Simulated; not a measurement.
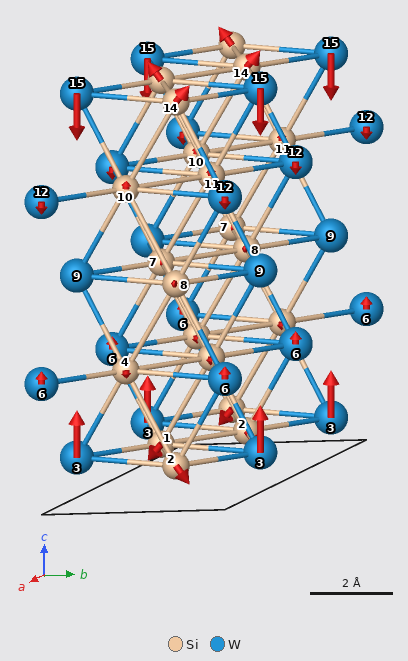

This is a relaxation of a slab of composition Si₂W (cut from the I4/mmm phase). The starting structure is drawn; red arrows show the displacements, 10 times their true length.

The picture is a ball-and-stick view of the 2 × 1 repeat of the cell, outlined in the plane, without the vacuum, seen slightly off an axis.

The slab is the (1 1 0) face of Si2W.

Level of theory: DFT PBE, scalar-relativistic, plane waves, PAW. (plane-wave cutoff 420 eV; k-point mesh 9 × 9 × 1; occupations gaussian; smearing width 0.1 eV; no spin polarisation; dipole correction; atoms relaxed in a fixed cell; force threshold 0.02 eV/Å; at most 60 steps)

Q: Atoms of which element are displaced furthest, and by how much?

A: Tungsten: up to 0.12 Å, against 0.06 Å for silicon.

Q: Describe the change and its energy.

A: The largest moves relative to the structure's centre, 0.12 Å, are those of W atoms. By element the largest moves are W 0.12 Å, Si 0.06 Å. The cell doesn't change. Near-neighbour distances that change, for instance: Si–W 2.628 → 2.509 Å, Si–Si 2.603 → 2.531 Å, W–W 3.229 → 3.168 Å, Si–W 2.628 → 2.678 Å. After 4 geometry steps the energy has fallen by 0.334 eV per cell of the calculation. The largest force component goes from 1.9 to 0.0091 eV/Å. The run took 2.6 min on 4 threads of Arm Neoverse V1, on a shared host, peak memory 1.3 GiB.
